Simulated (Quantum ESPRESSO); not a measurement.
System: FePt (space group P4/mmm).

Method: plane-wave DFT, collinear spins; energies at scaled volumes of the given cell, shape and fractions fixed, counted from the fit's minimum, third-order Birch-Murnaghan fit (Quantum ESPRESSO 7.5). All runs: collinear spin.

k mesh 10×10×7; occupations Fermi–Dirac; smearing width 0.05 eV; wave cutoff 761.9 eV; density cutoff 6095 eV.

Settings that differ: PBEsol: potentials GBRV-1.5-PBEsol; LDA: potentials GBRV-1.5-LDA.

Describe the result: the pressure against volume, with one curve for each functional. The cases: PBEsol; LDA.

The fitted equilibrium volumes, smallest first, are LDA 13.054, PBEsol 13.433 Å³/atom. The fitted bulk moduli, smallest first, are PBEsol 230.9, LDA 263.8 GPa. For PBEsol, the pressure falls from 8.82 GPa at volume 12.97 Å³/atom to −15.84 GPa at 14.62 Å³/atom, and changes sign near 13.43 Å³/atom. For LDA, the pressure falls from 1.55 GPa at volume 12.97 Å³/atom to −22.05 GPa at 14.62 Å³/atom, and changes sign near 13.05 Å³/atom.

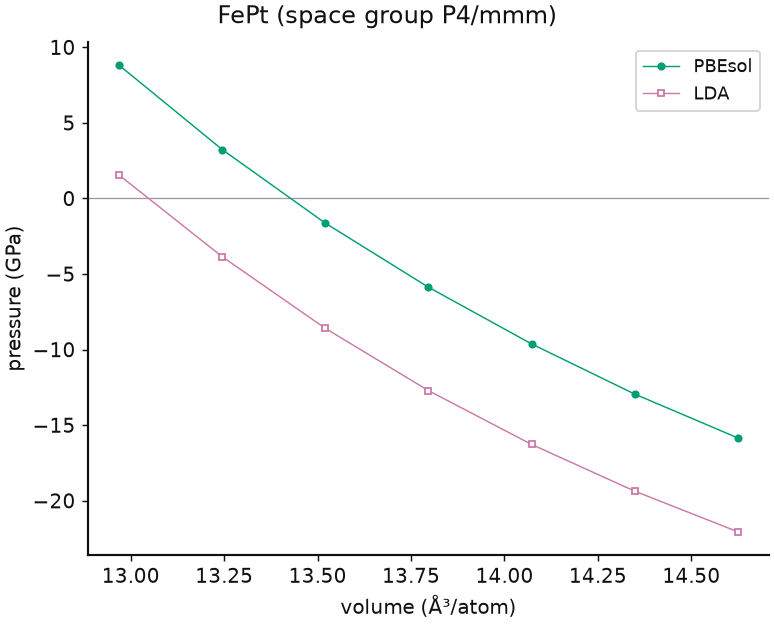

Limits of the calculation: spin-orbit coupling left out, heavy elements; the atomic fractions, and in a volume scan the shape, are frozen while scaling, which makes layered, chain and framework solids too stiff.

Wall time of the runs with 2 atoms in the input: PBEsol single point (7 runs), 40 to 46 s each; LDA single point (7 runs), 41 to 44 s each; PBEsol equation of state, 4.9 min; LDA equation of state, 5 min. They ran on 2 MPI ranks of Arm Neoverse V2. The times give a sense of scale, and aren't a controlled comparison. The hosts were shared with other jobs.
